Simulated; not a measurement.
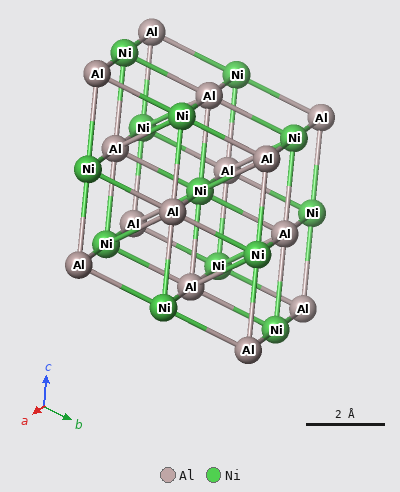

*The structure as given in the input (ball-and-stick view of the cell of the calculation, seen slightly off an axis). An atom can appear more than once, as a periodic image.*

**Run report: AlNi, single-point calculation**

AlNi (8 atoms in the cell), computed with DFT r2SCAN, scalar-relativistic, plane waves, PAW, no spin polarisation.

The structure derives from a Materials Project entry. It belongs to a series of runs on one base structure; here: the relaxed cell repeated 4 times.

### Input
```yaml
crystal:
  lattice:
    - [0.0, 4.044334623, 2.8700173316]
    - [0.0, -4.044334623, 2.8700173316]
    - [4.0447751123, 0.0, -2.8700173316]
  atoms:
    - { symbol: Al, position: [0.0, 0.0, 0.0] }
    - { symbol: Al, position: [0.5, 0.5, 0.0] }
    - { symbol: Al, position: [0.5, 0.0, 0.5] }
    - { symbol: Al, position: [0.0, 0.5, 0.5] }
    - { symbol: Ni, position: [0.5, 0.5, 0.5] }
    - { symbol: Ni, position: [0.0, 0.0, 0.5] }
    - { symbol: Ni, position: [0.0, 0.5, 0.0] }
    - { symbol: Ni, position: [0.5, 0.0, 0.0] }
basis:
  ecutwfc: 500
kpoints:
  mp_grid: { grid: [8, 8, 8] }
hamiltonian:
  xc: r2scan
scf:
  occupations: { method: gaussian, width: 0.15 }
output:
  forces: true
  stress: true
  eigenvalues: true
  write_density: true
  write_potential: true
  elf: true
  volumetric_format: npy
```

Hardware: 2 threads of Intel Xeon @ 2.70GHz, 189 GiB of memory available, shared host.

Launch command:
```bash
dft run input.yaml --threads 2 --pin off --max-ram 5120MiB --backend cpu --events-out ev --progress --plain --runs-dir out
```

### Log
```
Engine: dft, x86_64-unknown-linux-gnu
Pseudopotentials: kind: paw
Pseudopotential: Al, paw, valence charge 3, recommended cutoff 500 eV (meta_gga), Al.paw
Pseudopotential: Ni, paw, valence charge 18, recommended cutoff 500 eV (meta_gga), Ni.paw
Functional definition: r2SCAN
  parameter k0 = 0.174
  parameter k1 = 0.065
  parameter a1 = 4.9479
  exchange = r2scan_x(k0 = k0, k1 = k1, a1 = a1)
  correlation = r2scan_c
Crystal: 8 atoms, lattice volume = 93.898 Å³
Basis set: ecut = 500 eV, 2347 PW (Γ), exchange–correlation on 160×160×160 points (64 copies of the dense FFT grid, shifted against one another)
Bands: 51, of which v1, the nominal top of the filled ones, is band 42 counted from 1 (41 counted from 0)
Symmetry: 32 space group operations
Space group: Cmmm (ITA 65), of the structure as read, at distance tolerance 4.5e-5 Å
k-points: 95 of 512
Non-local potential: Al, projectors of the file, l = 0: 2, l = 1: 2, l = 2: 1
Non-local potential: Ni, projectors of the file, l = 0: 3, l = 1: 2, l = 2: 3, l = 3: 1
PAW form: soft (Blöchl's): semilocal exchange-correlation on the pseudo side does not see the compensation charge
PAW frozen core: Al, regenerated for the run's functional (the file was generated under x = pbe(κ = 0.804, μ = 0.2195149727645171), c = pbe(β = 0.06672455060314922))
PAW frozen core: Ni, regenerated for the run's functional (the file was generated under x = pbe(κ = 0.804, μ = 0.2195149727645171), c = pbe(β = 0.06672455060314922))
PAW one-centre angular grid: Al, 302 points (default); XC on 160 Gauss nodes
PAW one-centre angular grid: Ni, 590 points (default); XC on 160 Gauss nodes
Initial density: superposition of atomic densities (neutral atoms: chi_scale 0, normalization atom), corrected by the library's trained network
Initial wavefunctions: pseudopotential atomic-orbital guess
Functional: x = r2scan, c = r2scan; τ floored in thin density (d = 2e-4 eV/Å³)
SCF iter   1: F=—  HF=-25548.012932 eV  |F-HF|=—  |Δ(HF+E_count)|=         —  Δρ=2.68e-2  dr2=5.17e-1  dr2_τ=2.37e-1  ethr=1.77e-3  ⟨swp⟩=7.5  Hψ=20070  notcnv=0  defer=7
preconditioner: auto → Kerker (q_TF=auto, 2.678 Å⁻¹)  [metal: Δε(μ)=0.018 eV  Ē_g=7.278 eV  σ=0.150 eV  W_gap=0.07  n_scr=18 (ndim 8)  ℏωp=27.6 eV  f_vac=0.000  D(μ)=3.36/eV (n_scr^D=18)]
SCF iter   2: F=—  HF=-25548.269776 eV  |F-HF|=—  |Δ(HF+E_count)|=   2.57e-1  Δρ=2.01e-2  dr2=1.91e-1  dr2_τ=3.01e-3  ethr=6.15e-4  ⟨swp⟩=2.2  Hψ=8925  notcnv=0  defer=230
SCF iter   3: F=—  HF=-25548.230249 eV  |F-HF|=—  |Δ(HF+E_count)|=   3.95e-2  Δρ=7.39e-3  dr2=4.51e-2  dr2_τ=1.19e-4  ethr=2.27e-4  ⟨swp⟩=2.0  Hψ=7327  notcnv=0  defer=230
SCF iter   4: F=—  HF=-25548.222720 eV  |F-HF|=—  |Δ(HF+E_count)|=   7.53e-3  Δρ=1.79e-3  dr2=1.76e-3  dr2_τ=3.75e-5  ethr=5.37e-5  ⟨swp⟩=1.6  Hψ=5982  notcnv=0  defer=231
SCF iter   5: F=—  HF=-25548.222686 eV  |F-HF|=—  |Δ(HF+E_count)|=   3.42e-5  Δρ=6.26e-4  dr2=3.25e-4  dr2_τ=1.01e-5  ethr=2.10e-6  ⟨swp⟩=2.0  Hψ=8328  notcnv=0  defer=231
SCF iter   6: F=—  HF=-25548.222639 eV  |F-HF|=—  |Δ(HF+E_count)|=   4.77e-5  Δρ=8.18e-4  dr2=3.57e-4  dr2_τ=2.08e-6  ethr=3.87e-7  ⟨swp⟩=2.0  Hψ=6556  notcnv=0  defer=231
SCF iter   7: F=—  HF=-25548.222628 eV  |F-HF|=—  |Δ(HF+E_count)|=   1.05e-5  Δρ=1.12e-4  dr2=5.10e-6  dr2_τ=8.18e-8  ethr=3.87e-7  ⟨swp⟩=2.5  Hψ=6876  notcnv=0  defer=231
SCF iter   8: F=—  HF=-25548.222624 eV  |F-HF|=—  |Δ(HF+E_count)|=   4.07e-6  Δρ=2.33e-5  dr2=2.71e-7  dr2_τ=8.63e-9  ethr=6.07e-9  ⟨swp⟩=2.3  Hψ=8414  notcnv=0  defer=231
SCF iter   9: F=-25548.222624 eV  HF=-25548.222624 eV  |F-HF|=9.96e-9  |Δ(HF+E_count)|=   7.05e-8  Δρ=5.31e-6  dr2=1.48e-8  dr2_τ=1.76e-10  ethr=1.19e-10  ⟨swp⟩=13.8  Hψ=33400  notcnv=0
SCF 1 converged in 9 iterations: F = -25548.222624 eV  dr2 = 1.48e-8
  greatest PAW one-centre occupation: 1.001 electrons in one spin orbital (limit 2), on the Ni atom at site 7 (counted from 0), in its partial waves of l = 1
```

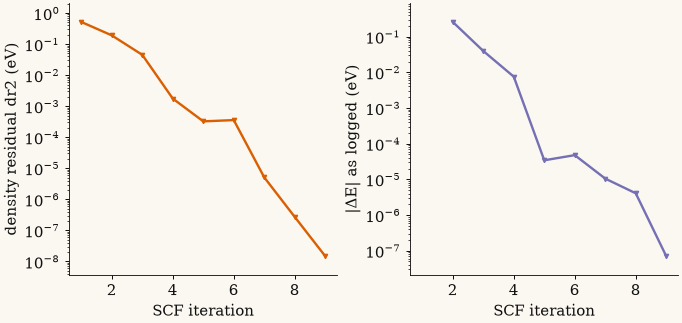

*Convergence of the self-consistent field: density residual dr2 and size of the energy change against the SCF iteration.*

The residual falls almost steadily, with no more than small rises.

```
SCF converged after 9 iterations
Free energy (F): -25548.222624 eV
Harris-Foulkes:  -25548.222624 eV  (|F-HF|=9.96e-9)
Internal energy: -25548.182329 eV  (E = F + TS)
E sigma→0 (E₀):  -25548.202477 eV
Entropy (-TS):   -0.040295 eV (-5.037 meV/atom)
Fermi energy:    14.149558 eV
--- Per-component energies (eV) ---
  E_band       = -1423.181611
  E_kinetic    = 1246.638558
  E_local      = -17717.407496  (includes V_loc(G=0)·N_el)
  E_nonlocal   = 2608.540146
  E_hartree    = 7642.799255
  E_xc         = -469.486687
  E_vxc        = -605.468410  (∫ρ·V_xc dr)
  E_paw        = -8483.624279  (= ΣΔE_a)
  E_vpaw       = -2282.813303  (= ΣTr[D̂ρ^β])
  E_aug_tail   = 0.000931  (compensation charges beyond the density's cutoff)
  E_vtau       = 41.750222  (kinetic-family band-sum trace: ∫τ·v_τ [+ j·A + Jᵃ·Aᵃ] dr)
  E_ewald      = -10374.202050
  E_core_change = -1.440707  (= ΣΔE_core)
  E_smearing   = -0.040295  (= −TS)
  E_closure    = -0.000000  (closes the sum)
  Σ components = -25548.222624   (vs F -25548.222624, Δ=0.00e0)
--- Forces (eV/Å), atoms counted from 1 ---
  atom   1  Al     0.00000000     0.00000000     0.00000000
  atom   2  Al     0.00000000     0.00000000    -0.00000000
  atom   3  Al     0.00000000     0.00000000    -0.00000000
  atom   4  Al     0.00000000     0.00000000     0.00000000
  atom   5  Ni     0.00000000    -0.00000000    -0.00000000
  atom   6  Ni     0.00000000    -0.00000000     0.00000000
  atom   7  Ni     0.00000000     0.00000000    -0.00000000
  atom   8  Ni    -0.00000000     0.00000000    -0.00000000
  max |Σ_I F_I| component: 6.95e-29 eV/Å
--- Stress (GPa, compression-positive) ---
        0.080365       0.000000      -0.000000
        0.000000       0.107468       0.000000
        0.000000      -0.000000      -0.234288
  P = ⅓ Tr σ = -0.0155 GPa (-0.155 kbar)
--- Band table (eV; the first three rows and the last of 95) ---
  k-point 0: bands = ["-92.8306", "-92.8272", "-92.8272", "-92.8271", "-51.7777", "-51.7777", "-51.7777", "-51.7777", "-51.7777", "-51.7776", "-51.7546", "-51.7535", "-51.7534", "-51.7502", "-51.7492", "-51.7492", "2.2764", "8.5662", "8.5662", "8.5843", "10.5636", "10.5636", "10.5724", "10.7167", "10.7218", "10.9593", "10.9593", "10.9776", "10.9776", "10.9933", "10.9950", "11.9450", "11.9451", "11.9577", "11.9577", "11.9628", "11.9628", "12.5280", "12.5282", "12.5369", "13.1188", "13.1188", "13.1287", "15.7574", "15.7574", "15.7909", "16.9666", "16.9666", "16.9998", "20.0176", "20.1533"]
  k-point 1: bands = ["-92.8304", "-92.8273", "-92.8273", "-92.8273", "-51.7778", "-51.7778", "-51.7768", "-51.7767", "-51.7767", "-51.7767", "-51.7544", "-51.7544", "-51.7543", "-51.7504", "-51.7503", "-51.7503", "2.4303", "8.3002", "8.5005", "8.5005", "9.9738", "10.1115", "10.1115", "10.7233", "10.7414", "10.8929", "10.8929", "10.9669", "11.1885", "11.1885", "11.4236", "11.9554", "11.9674", "12.1225", "12.1225", "12.1343", "12.1343", "12.4681", "12.4893", "12.5061", "13.1955", "13.1955", "13.2752", "16.0342", "16.0342", "16.1527", "17.1542", "17.1542", "17.4311", "19.1608", "19.5646"]
  k-point 2: bands = ["-92.8300", "-92.8276", "-92.8273", "-92.8273", "-51.7778", "-51.7778", "-51.7742", "-51.7741", "-51.7736", "-51.7736", "-51.7570", "-51.7570", "-51.7539", "-51.7534", "-51.7534", "-51.7509", "2.8880", "7.2348", "8.3529", "8.3529", "9.5361", "9.5361", "9.8765", "10.7299", "10.7949", "10.7982", "10.7982", "10.9021", "11.3971", "11.3971", "11.6354", "11.9888", "12.0313", "12.2226", "12.2226", "12.2638", "12.3888", "12.4437", "12.4607", "12.4607", "13.3893", "13.3893", "13.6964", "16.4782", "16.9353", "16.9353", "17.6960", "17.7424", "17.7424", "18.5444", "19.0639"]
  k-point 94: bands = ["-92.8289", "-92.8288", "-92.8288", "-92.8256", "-51.7805", "-51.7804", "-51.7804", "-51.7755", "-51.7754", "-51.7754", "-51.7525", "-51.7525", "-51.7514", "-51.7514", "-51.7513", "-51.7513", "6.7924", "6.8340", "6.8340", "6.8515", "6.8669", "6.8669", "9.7625", "9.7640", "9.7643", "11.2461", "11.2517", "11.2517", "11.7653", "11.7653", "11.7853", "11.7853", "11.7861", "11.7865", "12.6230", "12.6230", "12.6288", "13.1482", "13.1596", "13.4976", "13.5262", "13.5262", "16.1423", "16.1498", "16.1514", "18.7783", "18.8798", "18.8812", "18.9184", "22.5903", "22.7851"]
```

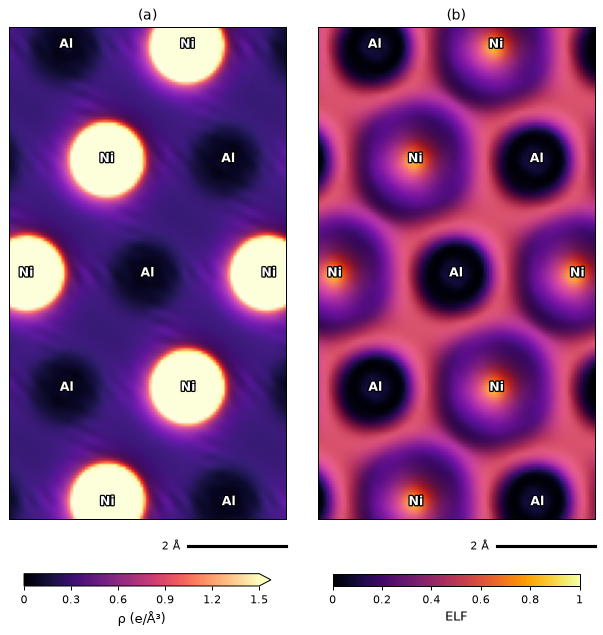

*(a) valence electron density; (b) electron localisation function on the (010) plane of the calculation cell.*

Away from the nuclei the density in this plane falls to 0.22 e/Å³ at its lowest. The strong features right at Ni lie inside the PAW spheres (semicore, d or f shells) and say nothing about bonding. The plotted fields are those of the smooth pseudo-waves, so they aren't physical inside the PAW spheres.

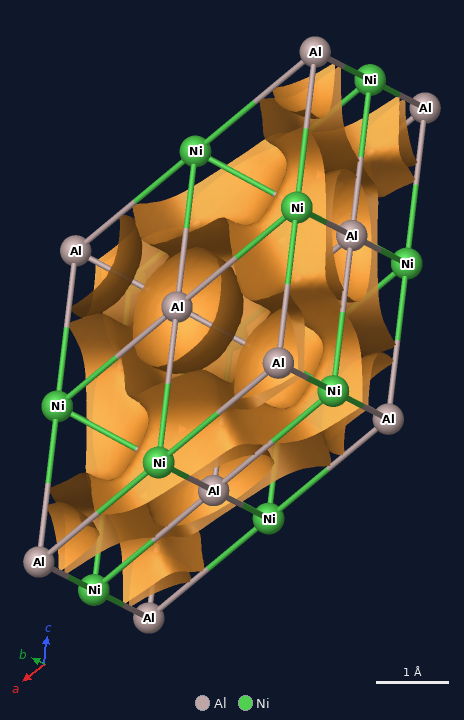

*Isosurface of the ELF at 0.45 (orange), seen at an oblique angle. Only the valence region is drawn (cores and ρ < 0.01 e/Å³ removed). Sticks mark near contacts. The outline is the calculation cell.*

Values along some short contacts: Al–Ni (2.48 Å): the ELF is about 0.40 at the midpoint (nearly free electrons, as in a simple metal).

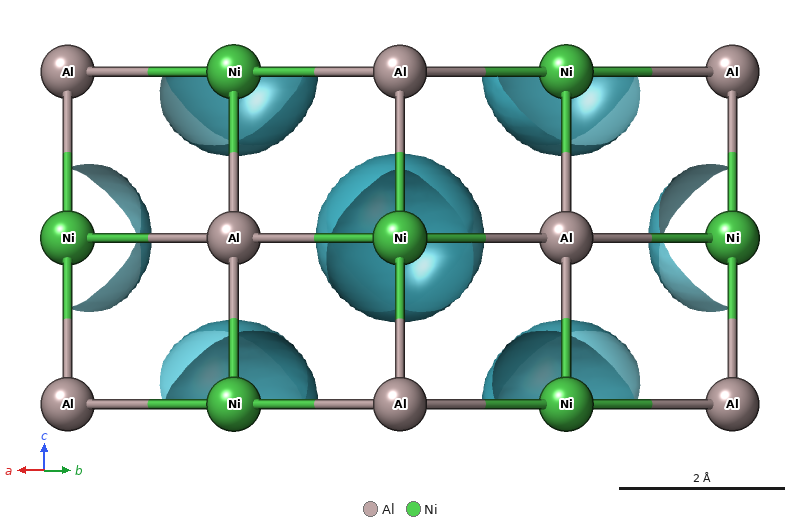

*Isosurface of the valence charge density (pseudo) at 0.4 e/Å³ (cyan), seen along [110]. Sticks mark near contacts. The outline is the calculation cell.*

At this value the density breaks into separate islands; it holds about 75 % of the electrons treated as valence (semicore included). It is pinched off along the Al–Ni (2.48 Å) contacts. On the grid the lowest density along these lines, outside the cores, is 0.24 e/Å³ (Al–Ni, 2.48 Å).

### Summary

- outcome: converged
- space group (tolerance 0.01 Å): P4/mmm (123)
- electrons treated: 84
- free energy: −25548.2226 eV
- Fermi energy: 14.150 eV
- gap on the k-point mesh: none (metallic)
- pressure: −0.02 GPa
- largest force (length of the vector): under 0.001 eV/Å
- wall time: 35 s (CPU time 68 s)
- peak memory: 0.92 GiB

### Notes

The run has no spin polarisation, so a magnetic state may lie lower.
